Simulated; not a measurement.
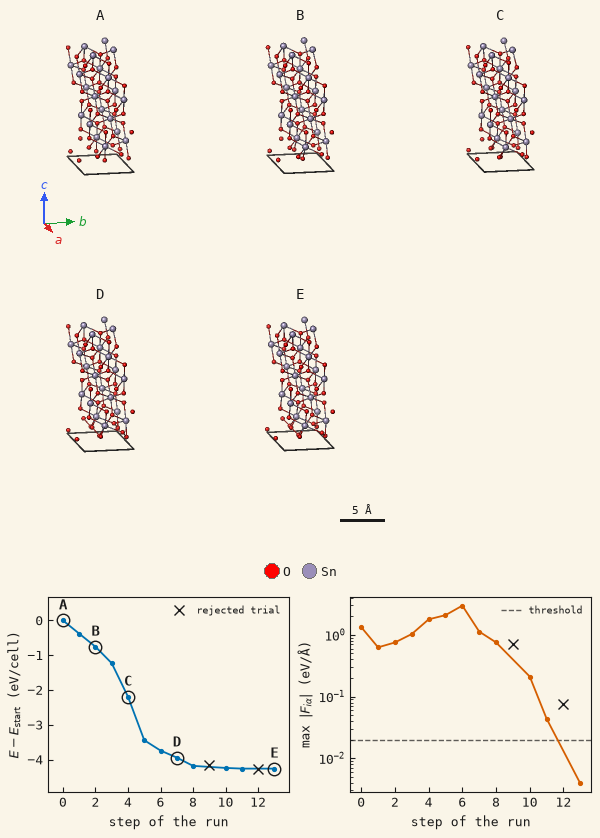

Frames of a relaxation of a slab of composition SnO₂ (cut from the P4_2/mnm phase), marked on the history of the run. A ball-and-stick model of the 2 × 1 repeat of the cell, outlined in the plane, without the vacuum (origin shifted), seen slightly off an axis.

Case: (1 0 1) slab, atoms relaxed. The slab is the (1 0 1) face of SnO2.

All numbers below come from DFT PBEsol, scalar-relativistic, plane waves, PAW. Set-up: plane-wave cutoff 420 eV; k-point mesh 6 × 5 × 1; occupations gaussian; smearing width 0.05 eV; no spin polarisation; dipole correction; atoms relaxed in a fixed cell; force threshold 0.02 eV/Å; at most 60 steps.

Q: What happens along the run?

A: The largest moves relative to the structure's centre, 1.07 Å, are those of O atoms. By element the largest moves are O 1.07 Å, Sn 0.18 Å. The lattice vectors keep their values. Among the contacts that change: O–O 2.925 → 1.434 Å, O–Sn 2.066 → 2.412 Å, O–Sn 2.070 → 2.171 Å, O–Sn 2.070 → 2.127 Å. New near contacts form, among them: O–O (2.92 → 1.43 Å). Among the angles between lasting bonds that change: O–Sn–O 180.0° → 156.4°, O–Sn–O 78.3° → 99.3°, O–Sn–O 90.0° → 109.3°. Over 11 accepted moves (13 points after the start) the energy falls by 4.260 eV per cell of the calculation. The largest force component goes from 1.3 to 0.0039 eV/Å. The line search rejected the trial steps at points 9, 12 of the run, counted from 0. From step 0 to 2: O atoms move most (0.39 Å), energy −0.755 eV per cell of the calculation. From step 2 to 4: O atoms move most (0.39 Å), energy −1.438 eV per cell of the calculation. From step 4 to 7: O atoms move most (0.36 Å), energy −1.749 eV per cell of the calculation. From step 7 to 13: O atoms move most (0.18 Å), energy −0.318 eV per cell of the calculation.

Run time: the PBEsol relaxation behind this (30 atoms in its input) took 21 min on 4 threads of Arm Neoverse V1, with a peak memory of 2.9 GiB. Command: `dft run input.yaml --threads 4 --pin off --max-ram 10240MiB --backend cpu --events-out ev --progress --plain --runs-dir out`. The host was shared, and the program was a development build.
